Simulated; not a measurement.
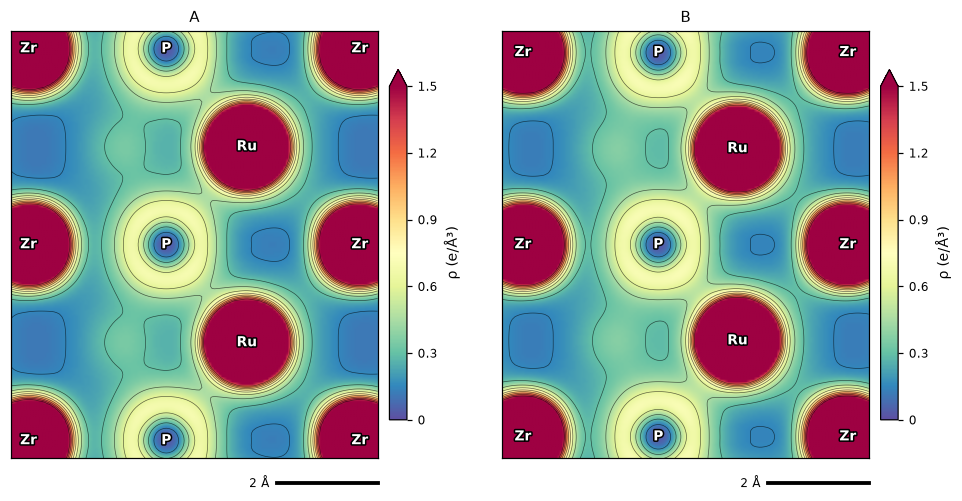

ZrPRu. The valence electron density of two cells that differ in size, on the (010) plane of each (indices in the axes of the calculation cell), at one length scale and on one colour scale: A has 16.1 Å³ an atom and B 15.2.

The calculation used DFT r2SCAN, scalar-relativistic, plane waves, PAW.

The density is the valence pseudo-density of a PAW calculation; it isn't the true density close to the nuclei.

What changes from the larger cell to the smaller?

Answer. From the larger cell to the smaller, Zr–P goes from 2.73 to 2.68 Å, and the density at its midpoint from 0.28 to 0.3 e/Å³; P–Ru goes from 2.52 to 2.47 Å, and the density at its midpoint from 0.46 to 0.5 e/Å³; the pressure goes from −11 to 0.0 GPa.

Timing: of two timed runs behind this (inputs of 9 atoms), the shorter took 3.9 min of wall time and the longer 6.3 min, on 2 threads of Intel Xeon at 2.5 GHz (Skylake/Cascade Lake). The hosts were shared, and the program was a development build.
